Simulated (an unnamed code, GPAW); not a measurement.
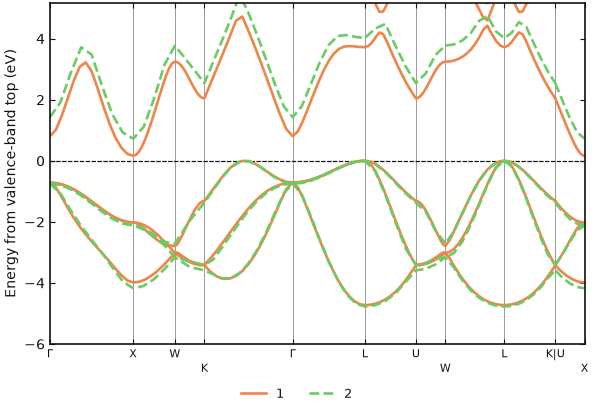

Band structures of rocksalt CdS, space group Fm-3m, 2 atoms in the primitive cell (cubic a = 5.506 Å), by two methods on the same cell. Each is counted from its own valence-band top.

### Which curve is which? The methods: BLYP (unnamed code), r2SCAN (GPAW).

1 is BLYP (unnamed code); 2 is r2SCAN (GPAW). BLYP (unnamed code) gives a gap of 0.16 eV along the path and r2SCAN (GPAW) gives a gap of 0.73 eV along the path.

Settings. BLYP (unnamed code): unnamed-code PAW, no spin polarisation, no spin-orbit coupling, 8×8×8 k mesh, 420 eV cutoff, Fermi-Dirac smearing of 0.05 eV (unnamed code). r2SCAN (GPAW): GPAW PAW data sets (gpaw-data 1.2.1), no spin polarisation, no spin-orbit coupling, 8×8×8 k mesh, 600 eV cutoff, Fermi-Dirac smearing of 0.05 eV (GPAW 26.7.0).

Bands are joined in order of energy. The two runs differ in program as well. The cell is at 4 GPa in BLYP (unnamed code) and −2 GPa in r2SCAN (GPAW). The PAW data sets were made with another functional. LDA, GGA and most meta-GGA functionals understate gaps. The usual form of CdS is wurtzite or zincblende.

Wall time with 2 atoms in the input: BLYP band structure in the unnamed code, 1.7 s on 2 threads, on Arm Neoverse V2. The hosts were shared, and the unnamed code was a development build.
